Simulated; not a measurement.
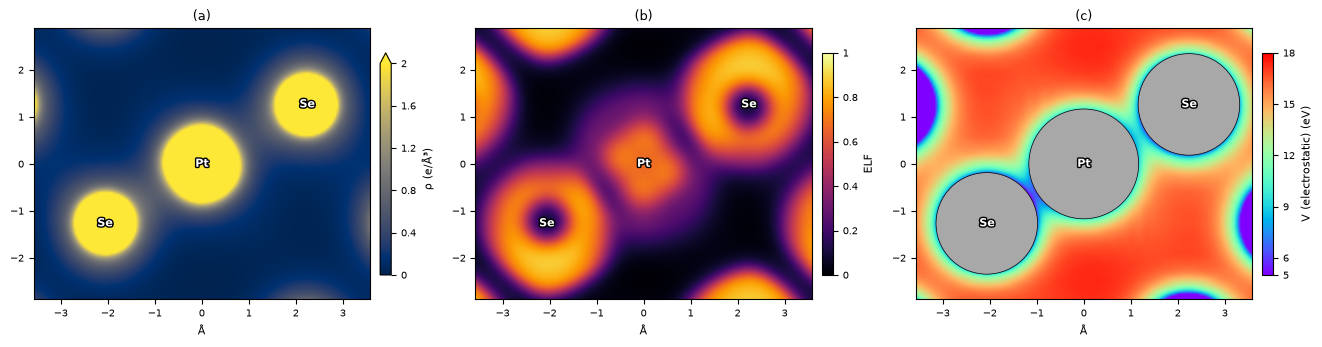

Figure. PtSe₂. (a) valence electron density; (b) electron localisation function; (c) electrostatic potential (local pseudopotential plus Hartree) felt by an electron on the (010) plane of the conventional cell. Grey discs cover the atomic cores in the potential map.

Space group Cm; changed on purpose from its base cell (all Se atoms moved +0.087 Å, as atom 2 along Cartesian [0 1 0]); not relaxed (largest force 1.4 eV/Å); computed pressure about 3 GPa in this cell.

All numbers below come from DFT PBEsol, scalar-relativistic, plane waves, PAW.

The density is the valence pseudo-density of a PAW calculation; it isn't the true density close to the nuclei.

Input

```
crystal:
  lattice:
    - [3.7240006046, 0.0, 0.0]
    - [-1.8620003023, 3.2250791273, 0.0]
    - [0.0, 0.0, 5.062]
  atoms:
    - { symbol: Pt, position: [0.0, 0.0, 0.0] }
    - { symbol: Se, position: [0.346898892, 0.6937977839, 0.25] }
    - { symbol: Se, position: [0.6802322253, 0.3604644506, 0.75] }
basis:
  ecutwfc: 420
kpoints:
  mp_grid: { grid: [12, 12, 10] }
hamiltonian:
  xc: pbesol
scf:
  occupations: { method: gaussian, width: 0.15 }
output:
  forces: true
  stress: true
  eigenvalues: true
  write_density: true
  write_potential: true
  elf: true
  volumetric_format: npy
```

Command:

```sh
dft run input.yaml --threads 1 --pin off --max-ram 2560MiB --backend cpu --events-out ev --progress --plain --runs-dir out
```

Below, planes, directions and counts refer to the conventional cell (a = 6.45 Å, b = 3.72 Å, c = 5.06 Å, α = 90.00°, β = 90.00°, γ = 90.00°).

Read the bonding off the picture.

Answer.
- The section cuts through Pt and Se sites.
- Pt–Se (2.42 Å): ρ at the midpoint is about 0.68 e/Å³; the ELF is about 0.50 at the midpoint.
- Between the atoms the lowest density in this plane is 0.02 e/Å³.
- The features right at Pt lie inside the PAW spheres, where the map follows smoothed inner orbitals and isn't to be read closely.
- Outside the cores the potential energy rises away from the atoms and is highest about 2.3 Å from the nearest atoms; its zero is arbitrary.

Does the calculation make it a metal, or give it a gap?

Answer. It has no gap at the Fermi level in this calculation; for some compounds with open d or f shells that is a failure of the functional, or of the magnetic order tried, and not a property.

Time and hardware: the PBEsol single point behind this (3 atoms in its input) took 34 s of wall time on one thread of Intel Xeon 6975P-C (Granite Rapids), with a peak memory of 0.76 GiB. The host was shared, and the program was a development build.
